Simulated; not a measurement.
# Calculations on CaSe

**1. Vibrations**

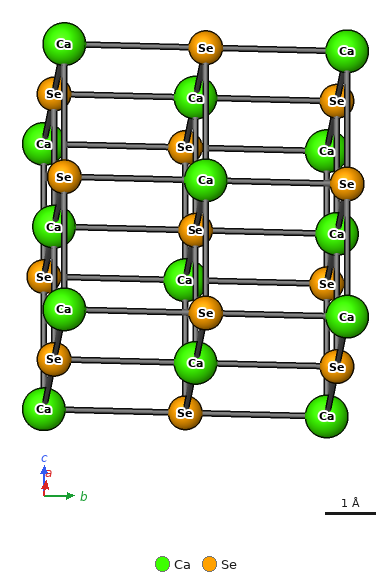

Phonons of crystalline CaSe relaxed at 6 GPa, at the zone centre. Style: ball-and-stick. Shown: the conventional cell (4 times the calculation's cell), from a free direction. Lengths and directions refer to the drawn axes.

Theory: DFT PBEsol, scalar-relativistic, plane waves, PAW. (plane-wave cutoff 420 eV; k-point mesh 8 × 8 × 8; occupations fixed; target pressure 6 GPa; no spin polarisation)

Frequencies are those without the non-analytic (LO–TO) term.

Which optical modes does it have, at what frequencies, and is it stable there?

Answer. The calculation's cell holds 2 atoms, so there are 3 optical modes, in 1 level. The optical modes span T₁u. No level is unstable.

| level | symmetry | frequency (cm⁻¹) | activity |
| --- | --- | --- | --- |
| 1 | T₁u | 219 | infrared-active |

The displacement patterns (one member of each degenerate set):

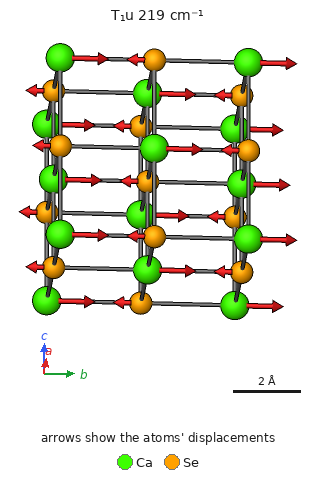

**2. One mode**

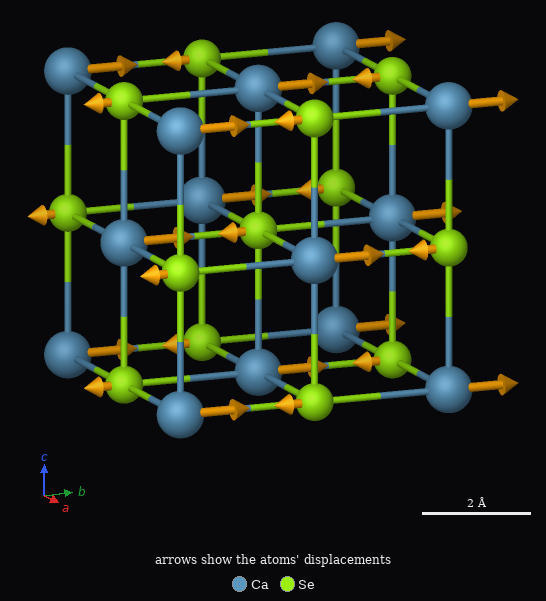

One vibrational mode of solid CaSe relaxed at 25 GPa at the zone centre. Displacements are drawn as orange arrows; their common scale and sign are arbitrary. The picture is a ball-and-stick view of the conventional cell (4 times the calculation's cell), seen slightly off an axis. Lengths and directions refer to the drawn axes.

The calculation used an electronic-structure code, DFT PBE, scalar-relativistic, plane waves, PAW. (plane-wave cutoff 420 eV; k-point mesh 10 × 10 × 10; occupations fixed; target pressure 25 GPa; no spin polarisation)

Frequencies are those without the non-analytic (LO–TO) term.

### Give the symmetry, activity and frequency of this mode.

This is the T₁u mode (triply degenerate; one member of the set is drawn) at 285 cm⁻¹, the only optical level, infrared-active by symmetry. The Ca sublattice moves against the Se sublattice, along b; it stretches short Ca–Se bonds (2.71 Å); the kinetic energy is shared as Ca 66 %, Se 34 %. Its infrared intensity is 14 (D/Å)²/amu for the set. The value is the transverse one; the longitudinal partner lies at 343 cm⁻¹.

**3. One mode**

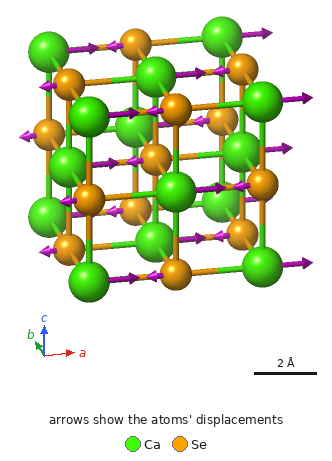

One vibrational mode of a crystal of CaSe relaxed at 1 GPa at the zone centre. The purple arrows are the displacements of the atoms (eigenvector over the root of the mass), of arbitrary overall length and sign. A ball-and-stick model of the conventional cell (4 times the calculation's cell), seen from a free direction. Lengths and directions refer to the drawn axes.

These are results of DFT PBEsol, scalar-relativistic, plane waves, PAW, not measurements. Settings: plane-wave cutoff 420 eV; k-point mesh 8 × 8 × 8; occupations fixed; target pressure 1 GPa; no spin polarisation.

Frequencies are those without the non-analytic (LO–TO) term.

> Give the symmetry, activity and frequency of this mode.

This is the T₁u mode (triply degenerate; one member of the set is drawn) at 5.67 THz, the only optical level, infrared-active by symmetry. The Ca sublattice moves against the Se sublattice, along a; it stretches short Ca–Se bonds (2.92 Å); the kinetic energy is shared as Ca 66 %, Se 34 %. Its infrared intensity is 14 (D/Å)²/amu for the set. The value is the transverse one; the longitudinal partner lies at 266 cm⁻¹.

**4. Softest mode**

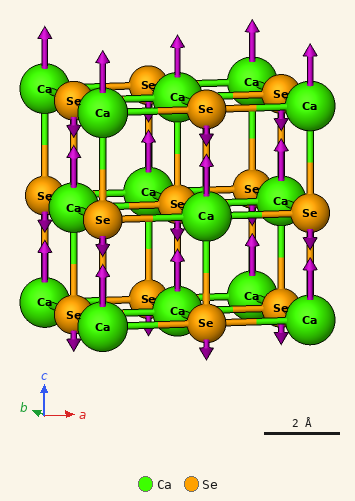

The lowest optical mode of a crystal of CaSe relaxed at 1 GPa, space group Fm-3m (No. 225), at the zone centre. The purple arrows give the relative displacements of the atoms. Style: ball-and-stick. Shown: the conventional cell (4 times the calculation's cell), slightly off an axis. Lengths and directions refer to the drawn axes.

Method: DFT LDA, scalar-relativistic, plane waves, PAW. Settings: plane-wave cutoff 420 eV; k-point mesh 8 × 8 × 8; occupations fixed; target pressure 1 GPa; no spin polarisation.

Frequencies are those without the non-analytic (LO–TO) term.

### Is this crystal at a minimum with respect to the drawn distortion?

Yes: this softest mode has a real frequency, and so have all others here. That speaks for this wave vector alone: the rest of the zone isn't judged here. This is the T₁u mode (triply degenerate; one member of the set is drawn) at 24.6 meV, the only optical level, infrared-active by symmetry. The Ca sublattice moves against the Se sublattice, along c; it stretches short Ca–Se bonds (2.88 Å); the kinetic energy is shared as Ca 66 %, Se 34 %. Its infrared intensity is 14 (D/Å)²/amu for the set. The value is the transverse one; the longitudinal partner lies at 273 cm⁻¹.

Wall-clock times: LDA phonon run, 89 s; PBEsol phonon run (2 runs), 92 to 97 s each; PBE phonon run, 2.5 min. They ran on one thread (processor not recorded). Launch command: `dft run input.yaml --threads 1 --pin off --max-ram 1228MiB --backend cpu --events-out ev --progress --plain --runs-dir out`. This isn't a like-for-like benchmark. The program was a development build.
